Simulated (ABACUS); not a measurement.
FeO: single-point calculation at one volume of an equation of state (part 2 of 2)

FeO (2 atoms in the cell); Kohn-Sham DFT of a periodic cell, PBE, PseudoDojo NC SR 0.4.1 PBE standard, spin-polarised (ABACUS 3.10.1); cutoff 1224.51 eV, 11×11×11 k-mesh, fermi-dirac of 0.05 eV, collinear spins. The structure derives from an entry of the Crystallography Open Database. It belongs to a series of runs on one base structure; here: volume scaled by 1.06.

Geometry of the input (Å; fractional positions):
```
0.0000  2.1977  2.1977
2.1977  0.0000  2.1977
2.1977  2.1977  0.0000
Fe 0.0000  0.0000  0.0000
O  0.5000  0.5000  0.5000
```

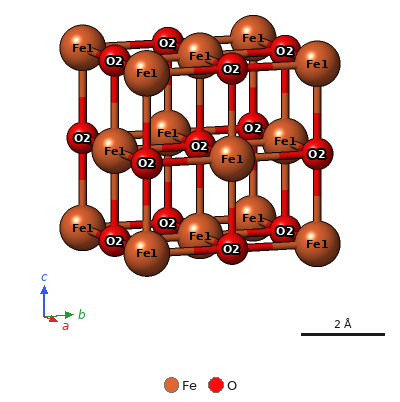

Figure 1. The input geometry (ball-and-stick view of the cell 4 times as large as that of the calculation, set on its symmetry axes, seen slightly off an axis; atoms are numbered from 1 in the order of the input).

## The program's output, continued
```
----------------------------------------------------------

 PW ALGORITHM --------------- ION=   1  ELEC=   2--------------------------------
          total magnetism (Bohr mag/cell) = 4.00153100948
       absolute magnetism (Bohr mag/cell) = 4.03123714527
                        nelec for spin up = 13.0007655047
                      nelec for spin down = 8.99923449526

 Density error is 0.0357518042911
                          Error Threshold = 0.00139992876912
----------------------------------------------------------
     Energy           Rydberg                 eV
----------------------------------------------------------
 E_KohnSham     -283.7221998827      -3860.2385675000
 E_Harris       -282.3935038978      -3842.1607311953
 E_Fermi        0.9964199827         13.5569893659
----------------------------------------------------------

 PW ALGORITHM --------------- ION=   1  ELEC=   3--------------------------------
          total magnetism (Bohr mag/cell) = 4.00147349572
       absolute magnetism (Bohr mag/cell) = 4.01991841938
                        nelec for spin up = 13.0007367479
                      nelec for spin down = 8.99926325214

 Density error is 0.00468765920833
                          Error Threshold = 0.000162508201323
----------------------------------------------------------
     Energy           Rydberg                 eV
----------------------------------------------------------
 E_KohnSham     -283.7252616880      -3860.2802254978
 E_Harris       -283.3237093933      -3854.8168262456
 E_Fermi        0.9884944940         13.4491575595
----------------------------------------------------------

 PW ALGORITHM --------------- ION=   1  ELEC=   4--------------------------------
          total magnetism (Bohr mag/cell) = 4.00330944282
       absolute magnetism (Bohr mag/cell) = 4.02547965312
                        nelec for spin up = 13.0016547214
                      nelec for spin down = 8.99834527859

 Density error is 0.0020459267853
                          Error Threshold = 2.1307541856e-05
----------------------------------------------------------
     Energy           Rydberg                 eV
----------------------------------------------------------
 E_KohnSham     -283.7258488771      -3860.2882146148
 E_Harris       -283.8673607021      -3862.2135817701
 E_Fermi        1.0079516373         13.7138855762
----------------------------------------------------------

 PW ALGORITHM --------------- ION=   1  ELEC=   5--------------------------------
          total magnetism (Bohr mag/cell) = 4.0016096795
       absolute magnetism (Bohr mag/cell) = 4.02162373845
                        nelec for spin up = 13.0008048398
                      nelec for spin down = 8.99919516025

 Density error is 0.000246216973407
                          Error Threshold = 9.29966720589e-06
----------------------------------------------------------
     Energy           Rydberg                 eV
----------------------------------------------------------
 E_KohnSham     -283.7260064034      -3860.2903578708
 E_Harris       -283.7418105674      -3860.5053845533
 E_Fermi        1.0020995070         13.6342632584
----------------------------------------------------------

 PW ALGORITHM --------------- ION=   1  ELEC=   6--------------------------------
          total magnetism (Bohr mag/cell) = 4.0015732117
       absolute magnetism (Bohr mag/cell) = 4.02119158428
                        nelec for spin up = 13.0007866059
                      nelec for spin down = 8.99921339415

 Density error is 3.7973824825e-05
                          Error Threshold = 1.11916806094e-06
----------------------------------------------------------
     Energy           Rydberg                 eV
----------------------------------------------------------
 E_KohnSham     -283.7260289515      -3860.2906646530
 E_Harris       -283.6711842786      -3859.5444645975
 E_Fermi        1.0014796705         13.6258299499
----------------------------------------------------------

 PW ALGORITHM --------------- ION=   1  ELEC=   7--------------------------------
          total magnetism (Bohr mag/cell) = 4.00158556891
       absolute magnetism (Bohr mag/cell) = 4.02166832202
                        nelec for spin up = 13.0007927845
                      nelec for spin down = 8.99920721554

 Density error is 1.88638798063e-06
                          Error Threshold = 1.72608294659e-07
----------------------------------------------------------
     Energy           Rydberg                 eV
----------------------------------------------------------
 E_KohnSham     -283.7260368957      -3860.2907727400
 E_Harris       -283.7147151132      -3860.1367319858
 E_Fermi        1.0024119585         13.6385143793
----------------------------------------------------------

 PW ALGORITHM --------------- ION=   1  ELEC=   8--------------------------------
          total magnetism (Bohr mag/cell) = 4.00159868788
       absolute magnetism (Bohr mag/cell) = 4.02140500389
                        nelec for spin up = 13.0007993439
                      nelec for spin down = 8.99920065606

 Density error is 6.27888857064e-07
                          Error Threshold = 8.57449082103e-09
----------------------------------------------------------
     Energy           Rydberg                 eV
----------------------------------------------------------
 E_KohnSham     -283.7260377223      -3860.2907839868
 E_Harris       -283.7312261534      -3860.3613762128
 E_Fermi        1.0029291247         13.6455507866
----------------------------------------------------------

 PW ALGORITHM --------------- ION=   1  ELEC=   9--------------------------------
          total magnetism (Bohr mag/cell) = 4.00159279433
       absolute magnetism (Bohr mag/cell) = 4.02143540757
                        nelec for spin up = 13.0007963972
                      nelec for spin down = 8.99920360284

 Density error is 8.34677315346e-08
                          Error Threshold = 2.85404025938e-09
----------------------------------------------------------
     Energy           Rydberg                 eV
----------------------------------------------------------
 E_KohnSham     -283.7260377872      -3860.2907848687
 E_Harris       -283.7287065422      -3860.3270951445
 E_Fermi        1.0028506009         13.6444824145
----------------------------------------------------------

 PW ALGORITHM --------------- ION=   1  ELEC=  10--------------------------------
          total magnetism (Bohr mag/cell) = 4.00159101356
       absolute magnetism (Bohr mag/cell) = 4.02147222362
                        nelec for spin up = 13.0007955068
                      nelec for spin down = 8.99920449322

 Density error is 3.48215105846e-09
                          Error Threshold = 3.79398779703e-10
----------------------------------------------------------
     Energy           Rydberg                 eV
----------------------------------------------------------
 E_KohnSham     -283.7260378036      -3860.2907850919
 E_KS(sigma->0) -283.7255748714      -3860.2844865771
 E_Harris       -283.7264211265      -3860.2960004681
 E_band         -21.2385013523       -288.9646353725
 E_one_elec     -130.6242093629      -1777.2335440808
 E_Hartree      77.2431172314        1050.9465256295
 E_xc           -43.9717500141       -598.2663512230
 E_Ewald        -186.3722697937      -2535.7248183880
 E_entropy(-TS) -0.0009258643        -0.0125970296
 E_descf        0.0000000000         0.0000000000
 E_exx          0.0000000000         0.0000000000
 E_Fermi        1.0028162076         13.6440144700
----------------------------------------------------------

 charge density convergence is achieved
 final etot is -3860.2907851 eV
 EFERMI = 13.64401447 eV

 STATE ENERGY(eV) AND OCCUPATIONS    NSPIN == 2
SPIN UP :
 1/14 kpoint (Cartesian) = 0.0000 0.0000 0.0000 (2085 pws)
       1       -76.3038    0.000751315
       2       -42.4518    0.000751315
       3       -42.4518    0.000751315
       4       -42.4518    0.000751315
       5       -6.72411    0.000751315
       6        9.58888    0.000751315
       7        9.58888    0.000751315
       8        9.58888    0.000751315
       9        9.70285    0.000751315
      10        9.70285    0.000751315
      11        9.87553    0.000751315
      12        9.87553    0.000751315
      13        9.87553    0.000751315
      14        13.3055    0.000750454
      15        28.6195        0.00000
      16        30.0136        0.00000
      17        30.0136        0.00000

 2/14 kpoint (Cartesian) = 0.020683 0.020683 0.020683 (2073 pws)
       1       -76.3035     0.00601052
       2       -42.4551     0.00601052
       3       -42.4523     0.00601052
       4       -42.4523     0.00601052
       5       -6.65114     0.00601052
       6        8.93767     0.00601052
       7        8.99567     0.00601052
       8        8.99567     0.00601052
       9        9.65408     0.00601052
      10        9.65408     0.00601052
      11        10.0072     0.00601052
      12        10.6016     0.00601052
      13        10.6016     0.00601052
      14        13.8887    4.47274e-05
      15        27.1742        0.00000
      16        29.7227        0.00000
      17        29.7227        0.00000

 3/14 kpoint (Cartesian) = 0.041366 0.041366 0.041366 (2061 pws)
       1       -76.3026     0.00601052
       2       -42.4637     0.00601052
       3       -42.4535     0.00601052
       4       -42.4535     0.00601052
       5       -6.44876     0.00601052
       6        7.79042     0.00601052
       7        8.30611     0.00601052
       8        8.30611     0.00601052
       9        9.79532     0.00601052
      10        9.79532     0.00601052
      11        10.1677     0.00601052
      12        11.3810     0.00601052
      13        11.3810     0.00601052
      14        15.0596    3.04489e-15
      15        25.1129        0.00000
      16        28.6851        0.00000
      17        28.6851        0.00000

 4/14 kpoint (Cartesian) = 0.062049 0.062049 0.062049 (2066 pws)
       1       -76.3015     0.00601052
       2       -42.4750     0.00601052
       3       -42.4550     0.00601052
       4       -42.4550     0.00601052
       5       -6.16715     0.00601052
       6        6.65860     0.00601052
       7        7.74771     0.00601052
       8        7.74771     0.00601052
       9        9.98675     0.00601052
      10        9.98675     0.00601052
      11        10.3912     0.00601052
      12        12.0646     0.00601052
      13        12.0646     0.00601052
      14        16.2245    2.31792e-25
      15        23.2970    8.59579e-87
      16        27.3679        0.00000
      17        27.3679        0.00000

 5/14 kpoint (Cartesian) = 0.082732 0.082732 0.082732 (2054 pws)
       1       -76.3005     0.00601052
       2       -42.4854     0.00601052
       3       -42.4564     0.00601052
       4       -42.4564     0.00601052
       5       -5.88854     0.00601052
       6        5.77178     0.00601052
       7        7.35642     0.00601052
       8        7.35642     0.00601052
       9        10.1691     0.00601052
      10        10.1691     0.00601052
      11        10.6452     0.00601052
      12        12.5814     0.00601052
      13        12.5814     0.00601052
      14        17.0560    1.38997e-32
      15        22.0324    8.28105e-76
      16        26.2956        0.00000
      17        26.2956        0.00000

 6/14 kpoint (Cartesian) = 0.10342 0.10342 0.10342 (2060 pws)
       1       -76.2999     0.00601052
       2       -42.4915     0.00601052
       3       -42.4572     0.00601052
       4       -42.4572     0.00601052
       5       -5.71215     0.00601052
       6        5.28206     0.00601052
       7        7.15513     0.00601052
       8        7.15513     0.00601052
       9        10.2805     0.00601052
      10        10.2805     0.00601052
      11        10.8272     0.00601052
      12        12.8633     0.00601052
      13        12.8633     0.00601052
      14        17.4023    1.36451e-35
      15        21.4653    6.98262e-71
      16        25.7044        0.00000
      17        25.7044        0.00000

[... levels at 22 further k points ...]

------------------------------------------------------------------------------------------
 TOTAL-FORCE (eV/Angstrom)
------------------------------------------------------------------------------------------
                       Fe1         0.0000000000         0.0000000000         0.0000000000
                        O1         0.0000000000         0.0000000000         0.0000000000
------------------------------------------------------------------------------------------

----------------------------------------------------------------
 TOTAL-STRESS (KBAR)
----------------------------------------------------------------
      -102.4722201816         0.0000000000        -0.0000000000
         0.0000000000      -102.4722201816        -0.0000000000
         0.0000000000        -0.0000000000      -102.4722201816
----------------------------------------------------------------
 TOTAL-PRESSURE: -102.472220 KBAR

 --------------------------------------------
 !FINAL_ETOT_IS -3860.2907850919464181 eV
 --------------------------------------------
```

## Results in brief

- outcome: converged
- space group (tolerance 0.01 Å): Fm-3m (225)
- electrons treated: 22
- free energy: −3860.2908 eV
- Fermi energy: 13.644 eV
- gap on the k-point mesh: none (metallic)
- net moment of the cell: 4.00 μB
- integrated absolute moment: 4.02 μB
- pressure: −10.25 GPa
- largest force (length of the vector): under 0.001 eV/Å
- wall time: 21 s (CPU time 85 s)
- peak memory: 0.36 GiB

## Remarks

The cell is under a tension of 10.2 GPa at this level, so it is not at its volume of zero pressure.

Hardware: 4 MPI ranks of Intel Xeon Platinum 8488C (Sapphire Rapids). The host was shared with other jobs.
